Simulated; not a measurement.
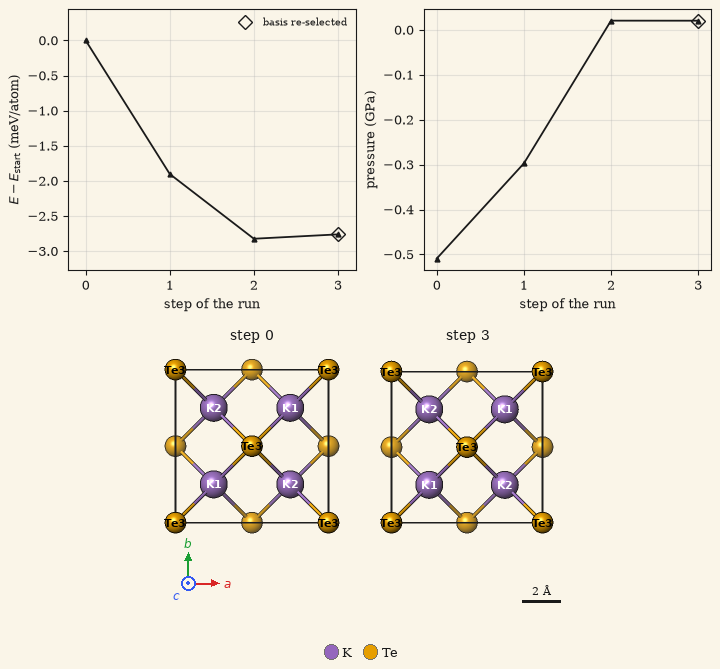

First and last geometry of a relaxation of a crystal of K2Te (set up in Fm-3m), with the history of the run. Style: ball-and-stick. Shown: the conventional cell (4 times the calculation's cell), along the c axis. Lengths and directions refer to the drawn axes.

These are results of DFT PBE+D3(BJ), scalar-relativistic, plane waves, PAW, not measurements. (plane-wave cutoff 420 eV; k-point mesh 6 × 6 × 6; occupations gaussian; smearing width 0.02 eV; no spin polarisation; cell and atoms relaxed; force threshold 0.01 eV/Å; at most 80 steps)

Question: Did the run converge, and what did it change?

Answer: It converged. Over 2 accepted moves (3 points after the start) the energy falls by 2.8 meV per atom. All forces vanish by symmetry, so only the cell relaxes. The pressure goes from −0.51 to 0.02 GPa. The SCF was repeated once at an unchanged geometry on a basis and grid sized afresh for the cell, which shifted the energy by 0.1 meV per atom at most. The atoms keep their places relative to the cell (all moves are under 0.005 Å). Cell: a = b = c 8.182 → 8.077 Å (−1.3 %). Volume −3.8 %. Some distances before and after: K1–Te3 3.543 → 3.497 Å. The space group stays Fm-3m (No. 225). Cost: 13 s on 1 thread of Intel(R) Xeon(R) Platinum 8259CL CPU @ 2.50GHz (Skylake/Cascade Lake), on a shared host, peak memory 0.47 GiB.

```json
{"step": "0", "E − E(0), meV/atom": "0.00", "pressure, GPa": "-0.51", "volume, Å³/atom": "45.652", "note": ""}
{"step": "1", "E − E(0), meV/atom": "-1.90", "pressure, GPa": "-0.30", "volume, Å³/atom": "44.910", "note": ""}
{"step": "2", "E − E(0), meV/atom": "-2.82", "pressure, GPa": "0.02", "volume, Å³/atom": "43.909", "note": ""}
{"step": "3", "E − E(0), meV/atom": "-2.76", "pressure, GPa": "0.02", "volume, Å³/atom": "43.909", "note": "same geometry, new basis"}
```
